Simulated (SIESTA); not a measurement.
# A series of single points on CsPbBr3

System: CsPbBr3 (Pm-3m, 5 atoms in the cell).
Method: Kohn-Sham DFT of a periodic cell, PBEsol, PseudoDojo 0.4 standard, converted to PSML, no spin polarisation (SIESTA 5.4.2).

The 7 runs differ only in the geometry, by an even scaling of the cell at fixed fractional positions. The structure derives from an entry of the Crystallography Open Database.

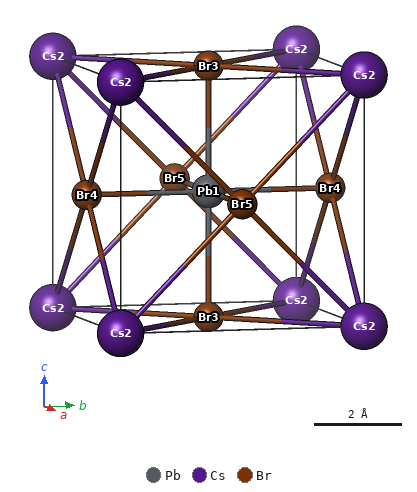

Figure 1. The structure of run 4 (ball-and-stick view of the cell of the calculation, seen slightly off an axis; atoms are numbered from 1 in the order of the input). An atom can appear more than once, as a periodic image.

### Input of run 4
```
SystemName                      CsPbBr3
SystemLabel                     CsPbBr3
NumberOfSpecies                 3
NumberOfAtoms                   5
%block ChemicalSpeciesLabel
  1  82 Pb
  2  55 Cs
  3  35 Br
%endblock ChemicalSpeciesLabel

LatticeConstant                 1.0 Ang
%block LatticeVectors
     5.8700000000     0.0000000000     0.0000000000
     0.0000000000     5.8700000000     0.0000000000
     0.0000000000     0.0000000000     5.8700000000
%endblock LatticeVectors
AtomicCoordinatesFormat         Fractional
%block AtomicCoordinatesAndAtomicSpecies
     0.5000000000     0.5000000000     0.5000000000  1  Pb
     0.0000000000     0.0000000000     0.0000000000  2  Cs
     0.5000000000     0.5000000000     0.0000000000  3  Br
     0.5000000000     0.0000000000     0.5000000000  3  Br
     0.0000000000     0.5000000000     0.5000000000  3  Br
%endblock AtomicCoordinatesAndAtomicSpecies

%block kgrid.MonkhorstPack
    5   0   0  0.0
    0   5   0  0.0
    0   0   5  0.0
%endblock kgrid.MonkhorstPack
XC.Functional                   GGA
XC.Authors                      PBEsol
PAO.BasisSize                   DZP
PAO.EnergyShift                 0.003 Ry
Mesh.Cutoff                     500 Ry
OccupationFunction              FD
ElectronicTemperature           0.05 eV
MaxSCFIterations                120
SCF.MustConverge                false
SCF.Mixer.Method                Pulay
SCF.Mixer.Weight                0.25
SCF.Mixer.History               8
SCF.DM.Tolerance                5.0e-05
SCF.H.Tolerance                 1.0e-03 eV
WriteForces                     true
Charge.Mulliken                 end
Charge.Hirshfeld                end
Charge.Voronoi                  end
SaveRho                         true
SaveElectrostaticPotential      true
%block PAO.Basis
  Pb 4
  n=6 0 2
    6.155 0.000
  n=6 1 2
    8.826 0.000
  n=5 2 2
    4.164 0.000
  n=6 2 1
    8.826
  Cs 5
  n=5 0 2
    4.696 0.000
  n=6 0 2
    9.500 0.000
  n=5 1 2
    5.738 0.000
  n=6 1 1
    9.500
  n=5 2 1
    7.000
%endblock PAO.Basis
```

Command:
```bash
siesta < CsPbBr3.fdf > CsPbBr3.out 2>&1
```

Run 5 has the same physical settings and fractional positions; its lattice vectors (Å) are:
```
   5.908875    0.000000    0.000000
   0.000000    5.908875    0.000000
   0.000000    0.000000    5.908875
```

### Results, with one run withheld

| run | volume per atom (Å³) | free energy per atom, from the lowest run given (meV) | pressure (GPa) | gap on the mesh (eV) |
| --- | --- | --- | --- | --- |
| 1 | 38.025 | 15.44 | 1.88 | 2.50 |
| 2 | 38.834 | 7.48 | 1.28 | 2.54 |
| 3 | 39.643 | 2.43 | 0.73 | 2.57 |
| 4 | 40.452 | 0.00 | 0.25 | 2.60 |
| 5 | 41.261 | ? | ? | ? |
| 6 | 42.070 | 1.76 | −0.57 | 2.65 |
| 7 | 42.880 | 5.61 | −0.92 | 2.67 |

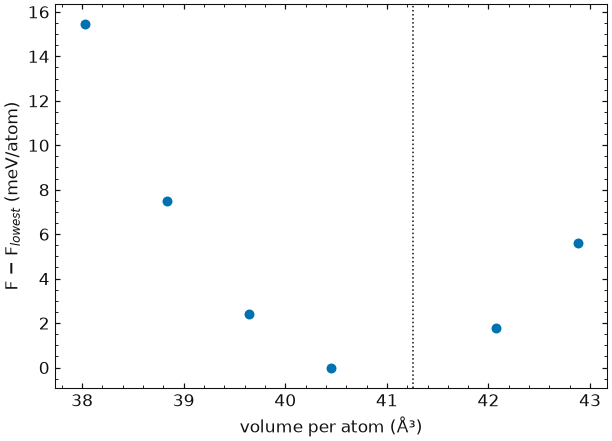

Figure 2. Free energy per atom of the runs given; the dotted line marks run 5.

Fit the runs given and predict run 5.

A cubic polynomial in V^(−2/3) (the Birch–Murnaghan form), fitted to the 6 runs given, misses them by at most 0.02 meV per atom. With x = V^(−2/3) − 0.08513 Å⁻², it reads F = 0.33975 + 1592.5 x + 8.9209e+05 x² + 2.5764e+06 x³ (meV per atom). At run 5 it gives −0.16 meV per atom, and the run itself gives −0.16. The slope of the fit gives a pressure −dF/dV of −0.19 GPa there, and the run prints −0.17 GPa. The fit has its minimum at 40.904 Å³ per atom, where V d²F/dV² gives 21.9 GPa: the bulk modulus at this level, since symmetry fixes the shape and the positions. The gap on the mesh goes, without turning, from 2.50 eV in run 1 to 2.67 eV in run 7; run 5 has 2.62 eV. These are gaps of this functional on this mesh, which can miss the band edges; they aren't the measured gap.

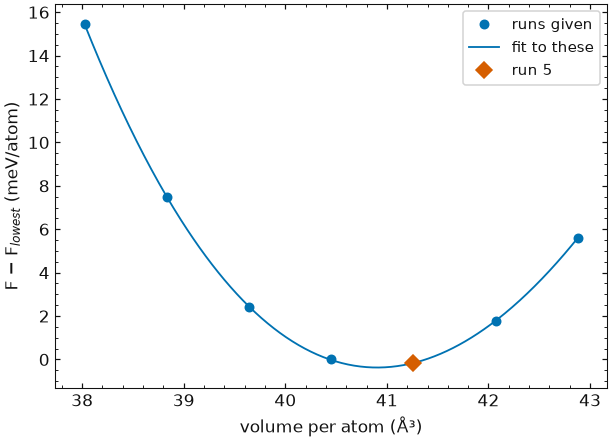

Figure 3. The fit and the withheld run.

### Some lines of the output (run 5)
```
[...]
outcell: Cell volume (Ang**3)        :    206.3072
stepf: Fermi-Dirac step function
siesta: Etot    =     -3835.744027
siesta: FreeEng =     -3835.744027
        iscf     Eharris(eV)        E_KS(eV)     FreeEng(eV)     dDmax    Ef(eV) dHmax(eV)
siesta: E_KS(eV) =            -3836.3473
siesta: E_KS - E_eggbox =     -3836.3473
siesta: Etot    =     -3836.347268
siesta: FreeEng =     -3836.347268
siesta:         Fermi =      -4.418684
siesta: Cell volume =        206.307243 Ang**3
    Orbital volume contribution        =           5.390587 eV
```

Notes: Points of doubt noted for this run: mulliken charges of long orbitals. Spin–orbit coupling is left out, which matters for Pb. With a small basis of atomic orbitals these values can differ much from converged plane-wave results.

Run times: 7 timed runs behind this (PBEsol single point; inputs of 5 atoms) took 41 to 52 s of wall time each (median 45 s), on one thread of Arm Neoverse V2. Launch command of the longest: `siesta CsPbBr3.fdf > CsPbBr3.out 2>&1`. The hosts were shared, so the times are rough.
